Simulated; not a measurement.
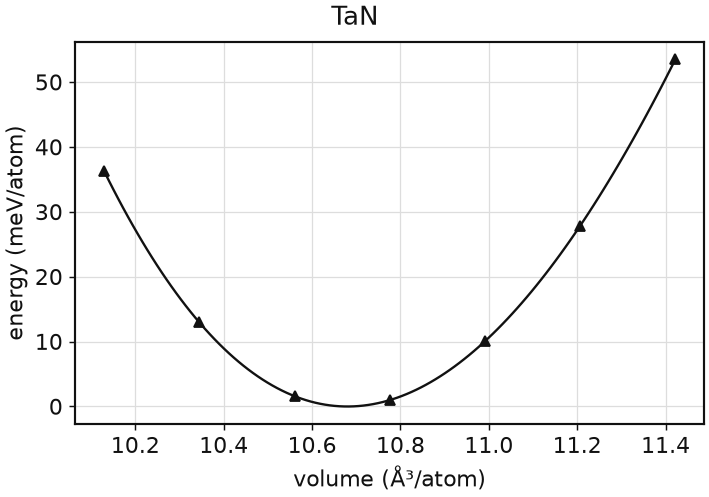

The figure shows the energy against volume for TaN, space group P-6m2 (No. 187).

Starting cell:
```
Ta N
1.0
     2.93800    0.00000    0.00000
    -1.46900    2.54438    0.00000
     0.00000    0.00000    2.88300
Ta N
1 1
Direct
  0.00000 0.00000 0.50000
  0.66667 0.33333 0.00000
```

Calculation: plane-wave DFT, no spin polarisation; energies at scaled volumes of the given cell, shape and fractions fixed, counted from the fit's minimum, third-order Birch-Murnaghan fit. Level: PBE0.

```
       setting        value
        k mesh        6×6×6
   occupations  Fermi–Dirac
smearing width      0.05 eV
    potentials   built-in PAW
   wave cutoff       420 eV
density cutoff      1680 eV
```

From this curve and the settings, what does the calculation give for the pressure at the same points?

The pressure falls from 22.17 GPa at volume 10.13 Å³/atom to −21.78 GPa at 11.42 Å³/atom, and changes sign near 10.68 Å³/atom.

```
volume (Å³/atom)  pressure (GPa)
           10.13           22.17
           10.34           12.77
           10.56            4.32
           10.78           -3.28
           10.99          -10.10
           11.21          -16.26
           11.42          -21.78
```

Caveats: the atomic fractions, and in a volume scan the shape, are frozen while scaling, which makes layered, chain and framework solids too stiff.

Run time: the PBE0 equation of state behind this (2 atoms in its input) took 1.7 min of wall time on 2 threads of AMD EPYC 7R13 (Zen 3). The host was shared, and the program was a development build.
